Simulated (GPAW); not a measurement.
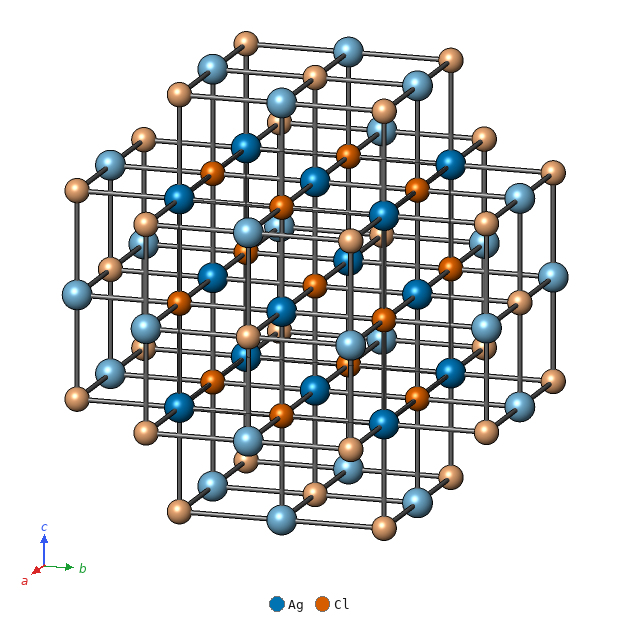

AgCl, rock salt (NaCl type), space group Fm-3m (No. 225), a = 5.470 Å, b = 5.470 Å, c = 5.470 Å, α = 90.00°, β = 90.00°, γ = 90.00°. The crystal in a ball-and-stick representation, seen slightly off an axis. One conventional unit cell is framed, with atoms on its boundary repeated. Atoms just outside the outline that bond to atoms inside are added, in fainter colours. The cell is a structure as deposited in the Crystallography Open Database.

One fixed geometry was run with a growing Hubbard U on Ag d. Alike in all runs: GPAW 26.7.0; functional PBEsol; potentials PAW data sets generated in the run's folder for this functional; cutoff 600 eV; k mesh 8 × 8 × 8 on the run's cell of 2 atoms; occupations fermi-dirac, width 0.05 eV; no spin polarisation; no spin-orbit coupling.

```tsv
U (eV)	gap (eV)	pressure (GPa)
0	0.70	-0.6
1	0.93	-0.4
2	1.14	-0.2
3	?	?
4	1.55	0.2
6	1.91	0.5
8	2.24	0.8
```

### What would you expect at U = 3 eV?

At U = 3 eV the run gave a gap of 1.35 eV and a pressure of 0.0 GPa. A straight line between the neighbouring rows gives 1.34 eV, which is close.

Total energies at different U can't be compared. Gaps are the least found among the computed k-points, which can miss the band edges.

Wall-clock times with 2 atoms in the input: PBEsol+U band structure (6 runs), 39 to 42 s each; PBEsol band structure, 47 s. They ran on one thread of Intel Xeon Platinum 8488C (Sapphire Rapids). The times give a sense of scale, and aren't a controlled comparison. The hosts were shared with other jobs, which can slow a run.
